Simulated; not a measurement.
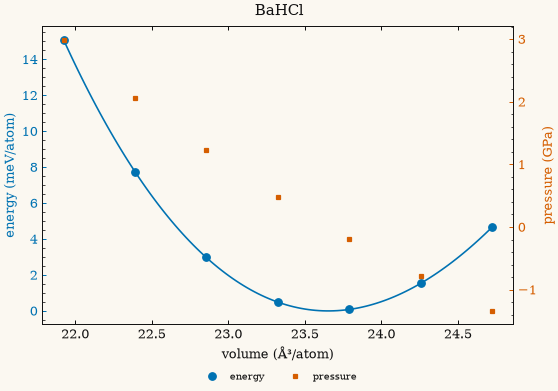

The picture above shows the energy and pressure against volume for BaHCl, space group P4/nmm (No. 129).

Cell as given: a = 4.408 Å, b = 4.408 Å, c = 7.202 Å, α = 90.00°, β = 90.00°, γ = 90.00°; 6 atoms.

How it was computed, with an electronic-structure code: plane-wave DFT, no spin polarisation; energies at scaled volumes of the given cell, shape and fractions fixed, counted from the fit's minimum, third-order Birch-Murnaghan fit. Level: PBE.

k mesh 6×6×4; occupations Fermi–Dirac; smearing width 0.05 eV; potentials built-in PAW; wave cutoff 420 eV; density cutoff 1680 eV.

Give the fitted equation-of-state parameters.

Answer. A third-order Birch–Murnaghan fit gives V0 = 23.65 Å³/atom, B0 = 33.4 GPa and B′ = 4.4.

Read off the course of the pressure.

Answer. It falls from 2.99 GPa at volume 21.92 Å³/atom to −1.34 GPa at 24.72 Å³/atom, and changes sign near 23.66 Å³/atom.

Limits of the calculation: the atomic fractions, and in a volume scan the shape, are frozen while scaling, which makes layered, chain and framework solids too stiff.

A run of the PBE equation of state behind this (6 atoms in its input) took 32 s of wall time on one thread of Intel Xeon at 2.3 GHz. The host was shared, and the program was a development build.
